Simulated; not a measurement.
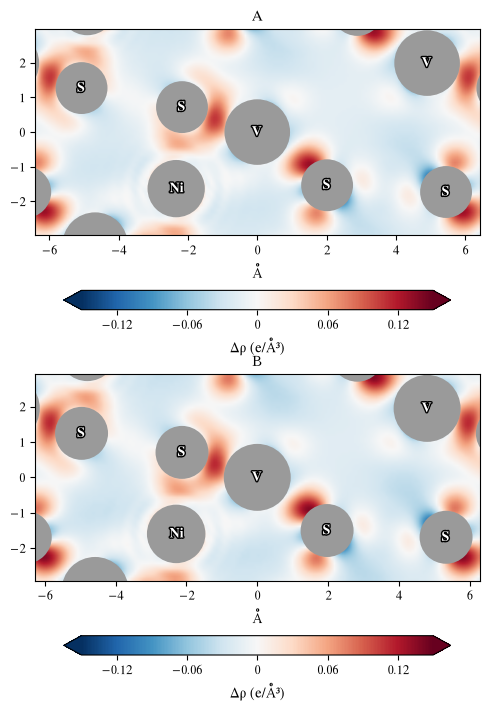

V₂NiS₄: deformation density on the (010) plane of the conventional cell at two volumes, with the same fractional coordinates and one colour scale. Grey discs cover the cores. Panel B has 94 % of the volume of panel A.

Space group C2/m; computed without spin polarisation. The cell comes from a database of computed structures, not from a measurement.

All numbers below come from DFT PBE, scalar-relativistic, plane waves, PAW.

Question: How do bonds, bonding charge and pressure respond to this change of volume?

Answer: From A to B, Ni–S goes from 2.36 to 2.31 Å, and Δρ at its midpoint from +0.05 to +0.06 e/Å³. The pressure is 1 GPa in A and 11 GPa in B. Bader charges in A: V +1.33, Ni +0.57 and S −0.81 e; in B: V +1.31, Ni +0.55 and S −0.79 e. The rearranged charge is 0.19 e an atom in A and 0.19 e in B. The scaled cell isn't relaxed: forces reach 1.0 eV/Å.

Run times: 47 s (base cell) and 44 s (scaled cell), on 2 threads of AMD EPYC 7R43 64-Core Processor (Zen 3), on a shared host.
